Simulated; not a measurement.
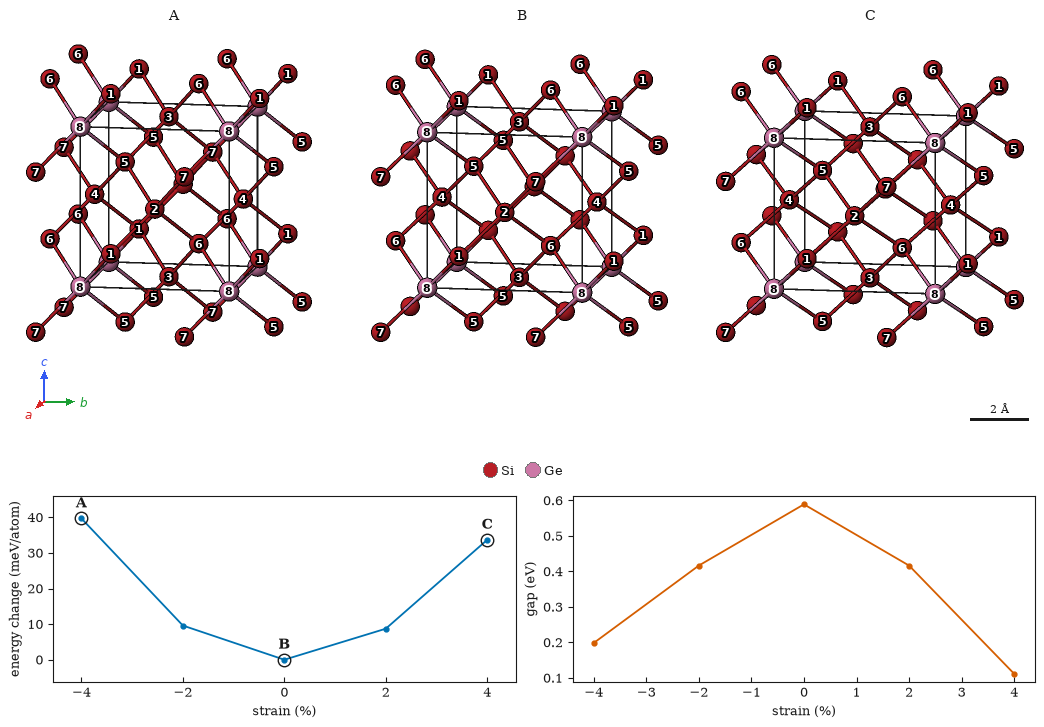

Members of a series of calculations on a crystal of Si₇Ge (set up in P-43m), marked on the first curve. The picture is a ball-and-stick view of the cell of the calculation, seen slightly off an axis.

Level of theory: DFT r2SCAN, scalar-relativistic, plane waves, PAW. (plane-wave cutoff 500 eV; k-point mesh 8 × 8 × 8; occupations gaussian; smearing width 0.02 eV; no spin polarisation)

> Which kind of strain is it, and how does the structure respond?

Biaxial strain in the a–b plane, c and atoms relaxed. A (strain −4.0 %): energy change 39.7 meV/atom, volume 19.38 Å³ per atom, gap 0.20 eV. B (strain 0.0 %): energy change 0.0 meV/atom, volume 20.44 Å³ per atom, gap 0.59 eV. C (strain 4.0 %): energy change 33.7 meV/atom, volume 21.46 Å³ per atom, gap 0.11 eV. The rest compares A with C. The drawn cell changes as follows: a = b 5.249 → 5.687 Å (+8.3 %), c 5.627 → 5.308 Å (−5.7 %); the volume changes by +10.7 %. Some distances before and after: Ge–Si 2.352 → 2.433 Å, Si–Si 2.321 → 2.401 Å.

Wall-clock times with 8 atoms in the input, where recorded: r2SCAN single point, 9.8 s; r2SCAN cell relaxation (4 runs), 69 to 82 s each. They ran on 2 threads of Intel Xeon Platinum 8488C (Sapphire Rapids). Each time covers all that its run computed. The hosts were shared, so the times are rough. The program was a development build.
